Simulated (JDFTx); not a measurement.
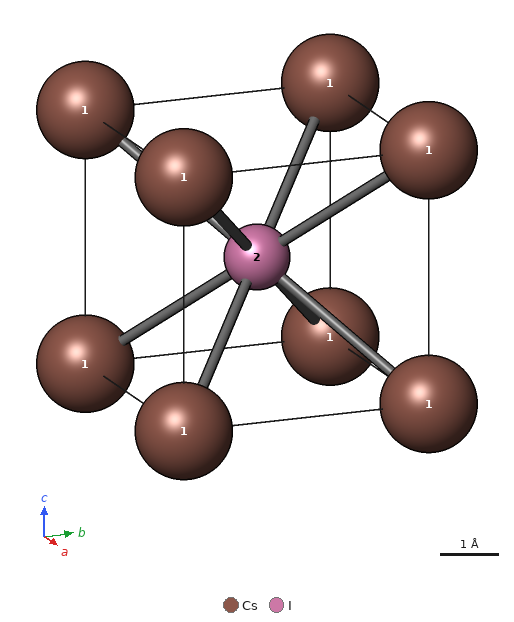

Fig. 1: The input geometry (ball-and-stick view of the cell of the calculation, seen slightly off an axis; atoms are numbered from 1 in the order of the input). Near neighbours in the crystal (not all of them lie inside the picture): Cs has 8 I at 3.95 Å; I has 8 Cs at 3.95 Å.

**Single-point calculation of CsI**

CsI (2 atoms in the cell), computed with Kohn-Sham DFT of a periodic cell, PBE, PseudoDojo-SR-PBE-0.5-standard, no spin polarisation (JDFTx 1.7.0 (patched build)).

The structure derives from an entry of the Crystallography Open Database.

**Input**
```
lattice \
    8.6298122933     0.0000000000     0.0000000000 \
    0.0000000000     8.6298122933     0.0000000000 \
    0.0000000000     0.0000000000     8.6298122933
coords-type Cartesian
ion Cs     0.0000000000     0.0000000000     0.0000000000 1
ion I      4.3149061467     4.3149061467     4.3149061467 1

ion-species pseudo/Cs.upf
ion-species pseudo/I.upf
elec-cutoff 35 280
elec-ex-corr gga-PBE
kpoint-folding 5 5 5
elec-smearing Fermi 0.0018374661
elec-n-bands 14
electronic-SCF nIterations 100 energyDiffThreshold 1e-09
electronic-minimize nIterations 30 energyDiffThreshold 1e-7
converge-empty-states yes
forces-output-coords Cartesian

dump-name run.$VAR
dump End Ecomponents EigStats BandEigs Kpoints Forces Stress State ElecDensity Dtot KEdensity
```

Run on 1 thread of Intel Xeon (Granite Rapids), 16 GiB of memory available, shared host.

Launched with:
```bash
jdftx -c 1 -i CsI.in -o CsI.out
```

**The program's output**
```
*************** JDFTx 1.7.0 (patched build) ***************

Input parsed successfully to the following command list (including defaults):
[... the input with its defaults ...]

---------- Setting up symmetries ----------

Found 48 point-group symmetries of the bravais lattice
Found 48 space-group symmetries with basis
Applied RMS atom displacement 4.33021e-11 bohrs to make symmetries exact.

---------- Initializing the Grid ----------
R =
[      8.62981            0            0  ]
[            0      8.62981            0  ]
[            0            0      8.62981  ]
unit cell volume = 642.694
G =
[   0.728079          0          0  ]
[          0   0.728079          0  ]
[          0          0   0.728079  ]
Minimum fftbox size, Smin = [  68  68  68  ]
Chosen fftbox size, S = [  70  70  70  ]

---------- Initializing tighter grid for wavefunction operations ----------
R =
[      8.62981            0            0  ]
[            0      8.62981            0  ]
[            0            0      8.62981  ]
unit cell volume = 642.694
G =
[   0.728079          0          0  ]
[          0   0.728079          0  ]
[          0          0   0.728079  ]
Minimum fftbox size, Smin = [  48  48  48  ]
Chosen fftbox size, S = [  48  48  48  ]

---------- Exchange Correlation functional ----------
Initalized PBE GGA exchange.
Initalized PBE GGA correlation.

---------- Setting up pseudopotentials ----------
Width of ionic core gaussian charges (only for fluid interactions / plotting) set to 0

Reading pseudopotential file 'pseudo/Cs.upf':
  'Cs' pseudopotential, 'PBE' functional
  Generated using ONCVPSP code by D. R. Hamann
  9 valence electrons, 3 orbitals, 8 projectors, 1001 radial grid points, with lMax = 3
    5S    l: 0   occupation:  2.0   eigenvalue: -0.982388
    5P    l: 1   occupation:  6.0   eigenvalue: -0.496786
    6S    l: 0   occupation:  1.0   eigenvalue: -0.076670
  WARNING: large normalization error in atomic orbital 2s (integral: 0.961980).
  Core radius for overlap checks: 2.04 bohrs.

Reading pseudopotential file 'pseudo/I.upf':
  'I' pseudopotential, 'PBE' functional
  Generated using ONCVPSP code by D. R. Hamann
  7 valence electrons, 2 orbitals, 8 projectors, 1001 radial grid points, with lMax = 3
    5S    l: 0   occupation:  2.0   eigenvalue: -0.639713
    5P    l: 1   occupation:  5.0   eigenvalue: -0.260404
  Core radius for overlap checks: 2.22 bohrs.

Initialized 2 species with 2 total atoms.

Folded 1 k-points by 5x5x5 to 125 k-points.

---------- Setting up k-points, bands, fillings ----------
Reduced to 10 k-points under symmetry.
Computing the number of bands and number of electrons
Calculating initial fillings.
nElectrons:  16.000000   nBands: 14   nStates: 10

----- Setting up reduced wavefunction bases (one per k-point) -----
average nbasis = 6358.712 , ideal nbasis = 6356.237

---------- Setting up ewald sum ----------
Optimum gaussian width for ewald sums = 3.067183 bohr.
Real space sum over 1331 unit cells with max indices [  5  5  5  ]
Reciprocal space sum over 2197 terms with max indices [  6  6  6  ]

---------- Allocating electronic variables ----------
Initializing wave functions:  linear combination of atomic orbitals
Note: number of bands (14) exceeds available atomic orbitals (9)
Cs pseudo-atom occupations:   s ( 2 1 )  p ( 6 )
I pseudo-atom occupations:   s ( 2 )  p ( 5 )
	FillingsUpdate:  mu: +0.224142691  nElectrons: 16.000000
LCAOMinimize: Iter:   0  F: -32.1415554586832286  |grad|_K:  2.762e-03  alpha:  1.000e+00
	FillingsUpdate:  mu: +0.206171023  nElectrons: 16.000000
LCAOMinimize: Iter:   1  F: -32.1476997903039461  |grad|_K:  9.644e-05  alpha:  7.822e-01  linmin:  1.779e-01  cgtest: -8.604e-01
	FillingsUpdate:  mu: +0.206156267  nElectrons: 16.000000
[... 5 lines of inner loops ...]
LCAOMinimize: Iter:   4  F: -32.1477066025698974  |grad|_K:  1.237e-07  alpha:  9.706e-01  linmin: -2.955e-04  cgtest:  9.348e-04
	FillingsUpdate:  mu: +0.206742552  nElectrons: 16.000000
LCAOMinimize: Iter:   5  F: -32.1477066025829217  |grad|_K:  1.427e-08  alpha:  8.661e-01  linmin:  1.765e-03  cgtest: -1.209e-02
LCAOMinimize: Converged (|Delta F|<1.000000e-06 for 2 iters).

-------- Electronic minimization -----------
Will mix electronic density at each iteration.
	FillingsUpdate:  mu: +0.206742552  nElectrons: 16.000000
	FillingsUpdate:  mu: +0.202203645  nElectrons: 16.000000
SCF: Cycle:  0   F: -32.166686724802418   dF: -1.898e-02   |Residual|: 6.899e-02   |deigs|: 1.726e-01
	FillingsUpdate:  mu: +0.185618049  nElectrons: 16.000000
SCF: Cycle:  1   F: -32.176213934675452   dF: -9.527e-03   |Residual|: 2.846e-02   |deigs|: 1.250e-02
	FillingsUpdate:  mu: +0.172936750  nElectrons: 16.000000
SCF: Cycle:  2   F: -32.178799099485012   dF: -2.585e-03   |Residual|: 6.402e-03   |deigs|: 7.435e-03
	FillingsUpdate:  mu: +0.172014843  nElectrons: 16.000000
SCF: Cycle:  3   F: -32.178853615410034   dF: -5.452e-05   |Residual|: 1.401e-03   |deigs|: 1.066e-03
	FillingsUpdate:  mu: +0.171352023  nElectrons: 16.000000
SCF: Cycle:  4   F: -32.178872665184414   dF: -1.905e-05   |Residual|: 7.433e-04   |deigs|: 4.618e-04
	FillingsUpdate:  mu: +0.171489639  nElectrons: 16.000000
SCF: Cycle:  5   F: -32.178879264585575   dF: -6.599e-06   |Residual|: 1.850e-04   |deigs|: 1.361e-04
	FillingsUpdate:  mu: +0.171462247  nElectrons: 16.000000
SCF: Cycle:  6   F: -32.178882103693368   dF: -2.839e-06   |Residual|: 6.764e-05   |deigs|: 4.847e-05
	FillingsUpdate:  mu: +0.171462007  nElectrons: 16.000000
SCF: Cycle:  7   F: -32.178884980069292   dF: -2.876e-06   |Residual|: 4.647e-05   |deigs|: 9.773e-05
	FillingsUpdate:  mu: +0.171447506  nElectrons: 16.000000
SCF: Cycle:  8   F: -32.178886098834980   dF: -1.119e-06   |Residual|: 1.681e-05   |deigs|: 4.044e-05
	FillingsUpdate:  mu: +0.171448882  nElectrons: 16.000000
SCF: Cycle:  9   F: -32.178887353880526   dF: -1.255e-06   |Residual|: 1.697e-05   |deigs|: 4.127e-05
	FillingsUpdate:  mu: +0.171446106  nElectrons: 16.000000
SCF: Cycle: 10   F: -32.178887784447483   dF: -4.306e-07   |Residual|: 8.597e-06   |deigs|: 1.806e-05
	FillingsUpdate:  mu: +0.171444291  nElectrons: 16.000000
SCF: Cycle: 11   F: -32.178888294265207   dF: -5.098e-07   |Residual|: 1.113e-05   |deigs|: 2.434e-05
	FillingsUpdate:  mu: +0.171443423  nElectrons: 16.000000
SCF: Cycle: 12   F: -32.178888468629339   dF: -1.744e-07   |Residual|: 6.347e-06   |deigs|: 1.208e-05
	FillingsUpdate:  mu: +0.171440687  nElectrons: 16.000000
SCF: Cycle: 13   F: -32.178888688600061   dF: -2.200e-07   |Residual|: 5.844e-06   |deigs|: 2.102e-05
	FillingsUpdate:  mu: +0.171442341  nElectrons: 16.000000
SCF: Cycle: 14   F: -32.178888760567773   dF: -7.197e-08   |Residual|: 1.136e-05   |deigs|: 8.614e-06
	FillingsUpdate:  mu: +0.171439903  nElectrons: 16.000000
SCF: Cycle: 15   F: -32.178888855203610   dF: -9.464e-08   |Residual|: 5.276e-06   |deigs|: 1.385e-05
	FillingsUpdate:  mu: +0.171439524  nElectrons: 16.000000
SCF: Cycle: 16   F: -32.178888886873892   dF: -3.167e-08   |Residual|: 5.213e-06   |deigs|: 5.398e-06
	FillingsUpdate:  mu: +0.171439327  nElectrons: 16.000000
SCF: Cycle: 17   F: -32.178888929310318   dF: -4.244e-08   |Residual|: 7.601e-06   |deigs|: 8.078e-06
	FillingsUpdate:  mu: +0.171440468  nElectrons: 16.000000
SCF: Cycle: 18   F: -32.178888945210069   dF: -1.590e-08   |Residual|: 1.355e-05   |deigs|: 3.521e-06
	FillingsUpdate:  mu: +0.171440164  nElectrons: 16.000000
SCF: Cycle: 19   F: -32.178888964451261   dF: -1.924e-08   |Residual|: 1.324e-05   |deigs|: 5.492e-06
	FillingsUpdate:  mu: +0.171440284  nElectrons: 16.000000
SCF: Cycle: 20   F: -32.178888971278212   dF: -6.827e-09   |Residual|: 1.471e-05   |deigs|: 2.415e-06
	FillingsUpdate:  mu: +0.171440731  nElectrons: 16.000000
SCF: Cycle: 21   F: -32.178888980821142   dF: -9.543e-09   |Residual|: 1.787e-05   |deigs|: 3.974e-06
	FillingsUpdate:  mu: +0.171441580  nElectrons: 16.000000
SCF: Cycle: 22   F: -32.178888984402754   dF: -3.582e-09   |Residual|: 2.231e-05   |deigs|: 1.922e-06
	FillingsUpdate:  mu: +0.171438666  nElectrons: 16.000000
SCF: Cycle: 23   F: -32.178888989411753   dF: -5.009e-09   |Residual|: 1.195e-05   |deigs|: 3.458e-06
	FillingsUpdate:  mu: +0.171437867  nElectrons: 16.000000
SCF: Cycle: 24   F: -32.178888991812322   dF: -2.401e-09   |Residual|: 9.654e-06   |deigs|: 1.501e-06
	FillingsUpdate:  mu: +0.171436886  nElectrons: 16.000000
SCF: Cycle: 25   F: -32.178888993988608   dF: -2.176e-09   |Residual|: 6.670e-06   |deigs|: 2.186e-06
	FillingsUpdate:  mu: +0.171438728  nElectrons: 16.000000
SCF: Cycle: 26   F: -32.178888995004932   dF: -1.016e-09   |Residual|: 1.438e-05   |deigs|: 1.931e-06
	FillingsUpdate:  mu: +0.171439506  nElectrons: 16.000000
SCF: Cycle: 27   F: -32.178888996197159   dF: -1.192e-09   |Residual|: 1.704e-05   |deigs|: 2.102e-06
	FillingsUpdate:  mu: +0.171435131  nElectrons: 16.000000
SCF: Cycle: 28   F: -32.178888997214628   dF: -1.017e-09   |Residual|: 2.734e-06   |deigs|: 4.038e-06
	FillingsUpdate:  mu: +0.171436030  nElectrons: 16.000000
SCF: Cycle: 29   F: -32.178888997532901   dF: -3.183e-10   |Residual|: 2.972e-06   |deigs|: 9.440e-07
	FillingsUpdate:  mu: +0.171436505  nElectrons: 16.000000
SCF: Cycle: 30   F: -32.178888998032782   dF: -4.999e-10   |Residual|: 4.321e-06   |deigs|: 1.339e-06
SCF: Converged (|Delta E|<1.000000e-09 for 2 iters).

Setting wave functions to eigenvectors of Hamiltonian
Converging empty states (this may take a while): |deigs|: 6.575e-06

# Stress tensor in Cartesian coordinates [Eh/a0^3]:
[ -2.49364e-05            0            0  ]
[            0 -2.49364e-05            0  ]
[            0            0 -2.49364e-05  ]

# Ionic positions in cartesian coordinates:
ion Cs   0.000000000025000   0.000000000025000   0.000000000025000 1
ion I   4.314906146675000   4.314906146675000   4.314906146675000 1

# Forces in Cartesian coordinates:
force Cs   0.000000000000000   0.000000000000000   0.000000000000000 1
force I  -0.000000000000000  -0.000000000000000  -0.000000000000000 1

# Energy components:
   Eewald =      -27.2249609021523611
       EH =        4.0458607510015865
     Eloc =      -15.9016668277943225
      Enl =        5.2037877336462763
      Exc =      -10.9047496949280589
 Exc_core =        4.2485693061810750
       KE =        8.3542706360130126
-------------------------------------
     Etot =      -32.1788889980327824
       TS =        0.0000000000000006
-------------------------------------
        F =      -32.1788889980327824

IonicMinimize: Iter:   0  F: -32.178888998032782  |grad|_K:  7.094e-42
IonicMinimize: Converged (|grad|_K<1.000000e-04).

#--- Lowdin population analysis ---
# oxidation-state Cs +0.703
# oxidation-state I -0.626

Dumping 'run.eigStats' ...
	eMin: -0.633156 at state 0 ( [ +0.000000 +0.000000 +0.000000 ] spin 0 )
	HOMO: +0.114195 at state 5 ( [ +0.000000 +0.400000 +0.400000 ] spin 0 )
	mu  : +0.171433
	LUMO: +0.258484 at state 0 ( [ +0.000000 +0.000000 +0.000000 ] spin 0 )
	eMax: +0.423577 at state 8 ( [ +0.200000 +0.400000 +0.400000 ] spin 0 )
	HOMO-LUMO gap: +0.144288
	Optical gap  : +0.145809 at state 0 ( [ +0.000000 +0.000000 +0.000000 ] spin 0 )
Done!
```

**Key numbers**

| quantity | value |
| --- | --- |
| outcome | converged |
| space group (tolerance 0.01 Å) | Pm-3m (221) |
| electrons treated | 16 |
| free energy | −875.6322 eV |
| gap on the k-point mesh | 3.93 eV |
| pressure | 0.73 GPa |
| largest force (length of the vector) | under 0.001 eV/Å |
| wall time | 63 s |
| peak memory | 0.17 GiB |

**Notes**

Notes on the run: WARNING: large normalization error in atomic orbital 2s (integral: 0.961980).
